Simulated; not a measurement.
Cu: single-point calculation (part 1 of 2)

System: Cu (slab, 9 atoms in the cell).
Method: DFT PBEsol, scalar-relativistic, plane waves, PAW, no spin polarisation.

The structure derives from a Materials Project entry. It belongs to a series of runs on one base structure; here: (0 0 1) slab cut from the bulk. Figures and captions count atoms from 1; the log counts them from 0 in places.

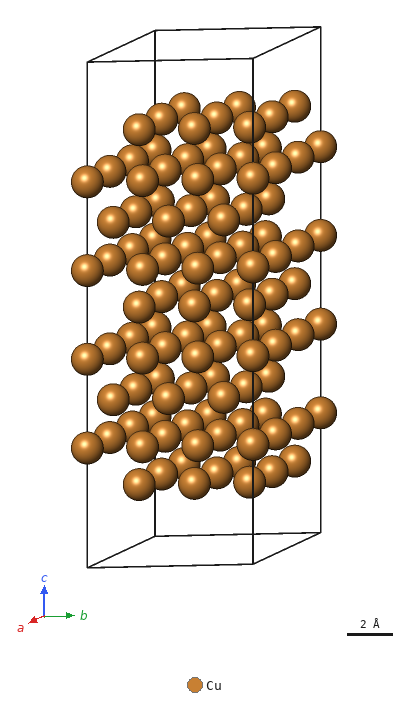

Figure 1. The structure as given in the input (spheres-only view of the 3 × 3 repeat of the cell, with the vacuum cut short, seen slightly off an axis). An atom can appear more than once, as a periodic image.

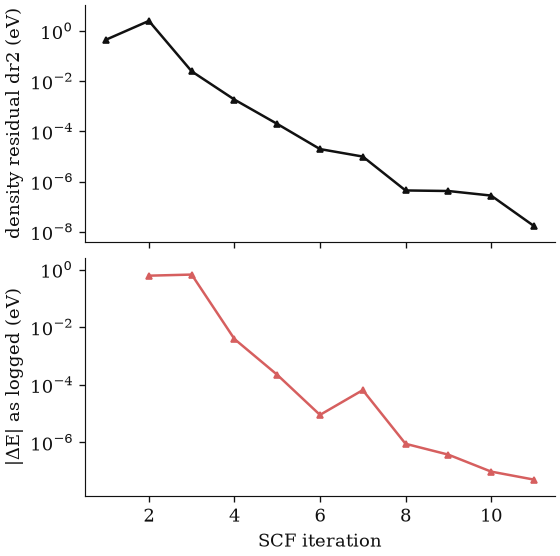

Figure 2. Convergence of the self-consistent field: density residual dr2 and size of the energy change against the SCF iteration. The residual comes down, with one marked jump up, by a factor of about 6, at step 2.

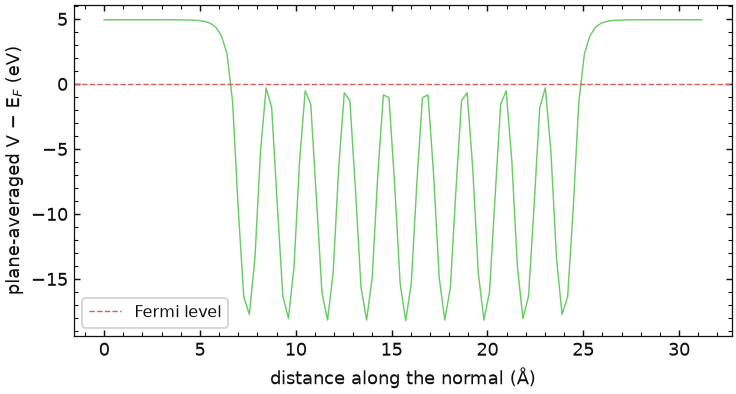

Figure 3. Plane average of the electrostatic potential energy of an electron across the cell, from the Fermi level. The vacuum level lies 4.94 eV above the Fermi level.

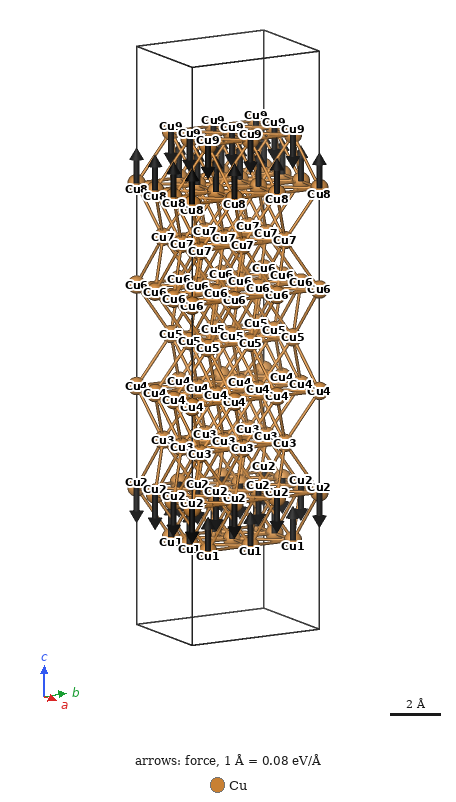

Figure 4. Forces on the atoms as black arrows (ball-and-stick view of the 3 × 3 repeat of the cell, with the vacuum cut short, seen slightly off an axis; atoms are numbered from 1 in the order of the input). The largest act on Cu2, Cu8 (0.12 eV/Å); Cu1, Cu9 (0.11 eV/Å). The geometry is not a stationary point of this energy.

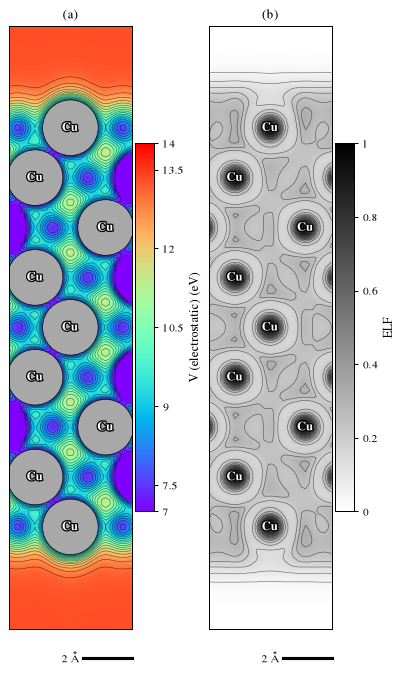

Figure 5. (a) electrostatic potential (local pseudopotential plus Hartree) felt by an electron; (b) electron localisation function on the (110) plane of the calculation cell, a cut from vacuum to vacuum. Grey discs, where drawn, cover atomic cores. Atoms in the plane: Cu. Cu–Cu (2.52 Å): the ELF is about 0.20 at the midpoint; no shared electron pair. The strong features right at Cu lie inside the PAW spheres (semicore, d or f shells) and say nothing about bonding. The fields are those of the smooth PAW valence density.

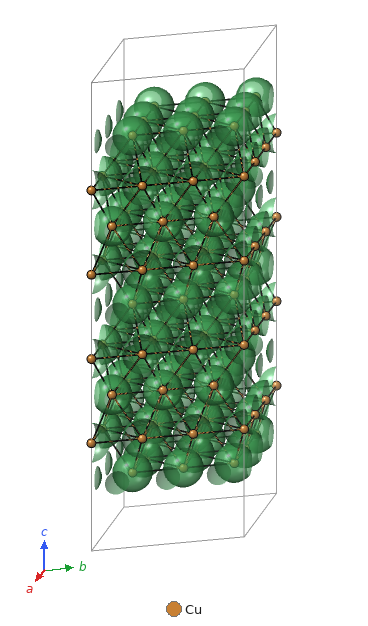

Figure 6. Isosurface of the valence pseudo-density at 0.5 e/Å³ (green), seen at an oblique angle. Sticks mark near contacts. At this value the density breaks into separate islands; it holds about 90 % of the electrons treated as valence (semicore included). It is pinched off along the Cu–Cu (2.52 Å) contacts. On the grid the lowest density along these lines, outside the cores, is 0.29 e/Å³ (Cu–Cu, 2.52 Å).

The input and output of the run follow.

### The input
```yaml
crystal:
  lattice:
    - [2.5197984277, 0.0, 0.0]
    - [-1.2598992139, 2.1822094508, 0.0]
    - [0.0, 0.0, 31.4705095719]
  atoms:
    - { symbol: Cu, position: [0.3333333333, 0.6666666667, 0.2383183527] }
    - { symbol: Cu, position: [0.0, 0.0, 0.3037387645] }
    - { symbol: Cu, position: [0.6666666667, 0.3333333333, 0.3691591764] }
    - { symbol: Cu, position: [0.0, 0.0, 0.4345795882] }
    - { symbol: Cu, position: [0.3333333333, 0.6666666667, 0.5] }
    - { symbol: Cu, position: [0.0, 0.0, 0.5654204118] }
    - { symbol: Cu, position: [0.6666666667, 0.3333333333, 0.6308408236] }
    - { symbol: Cu, position: [0.0, 0.0, 0.6962612355] }
    - { symbol: Cu, position: [0.3333333333, 0.6666666667, 0.7616816473] }
basis:
  ecutwfc: 420
kpoints:
  mp_grid: { grid: [15, 15, 1] }
hamiltonian:
  xc: pbesol
scf:
  occupations: { method: gaussian, width: 0.1 }
output:
  forces: true
  stress: true
  eigenvalues: true
  write_density: true
  write_potential: true
  elf: true
  volumetric_format: npy
efield:
  axis: 3
  dipole_correction: true
  ramp_width: 0.04
```

Launched with:
```bash
dft run input.yaml --threads 2 --pin off --max-ram 5120MiB --backend cpu --events-out ev --progress --plain --runs-dir out
```

### Output
```
Engine: dft, x86_64-unknown-linux-gnu
Pseudopotentials: kind: paw
Pseudopotential: Cu, paw, valence charge 19, recommended cutoff 420 eV (normal), Cu.paw
Functional definition: PBEsol
  exchange = pbesol_x
  correlation = pbesol_c
Crystal: 9 atoms, lattice volume = 173.048 Å³
Basis set: ecut = 420 eV, 3399 PW (Γ), exchange–correlation on 36×36×432 points (8 copies of the dense FFT grid, shifted against one another)
Bands: 103, of which v1, the nominal top of the filled ones, is band 86 counted from 1 (85 counted from 0)
Symmetry: 6 space group operations
k-points: 27 of 225 (time reversal used)
Non-local potential: Cu, projectors of the file, l = 0: 3, l = 1: 2, l = 2: 3, l = 3: 1
PAW form: soft (Blöchl's): semilocal exchange-correlation on the pseudo side does not see the compensation charge
PAW frozen core: Cu, regenerated for the run's functional, and the local potential with it (the file was generated under x = pbe(κ = 0.804, μ = 0.2195149727645171), c = pbe(β = 0.06672455060314922))
PAW one-centre angular grid: Cu, 590 points (default); XC on 64 Gauss nodes
Initial density: superposition of atomic densities (neutral atoms: chi_scale 0, normalization atom), corrected by the library's trained network
Initial wavefunctions: pseudopotential atomic-orbital guess
Functional: x = pbesol(κ = 0.804, μ = 0.12345679012345678), c = pbesol(β = 0.046)
```

The PBEsol single point behind this (9 atoms in its input) took 74 s on 2 threads of Intel Xeon at 2.5 GHz (Skylake/Cascade Lake), with a peak memory of 0.71 GiB. The host was shared, and the program was a development build.
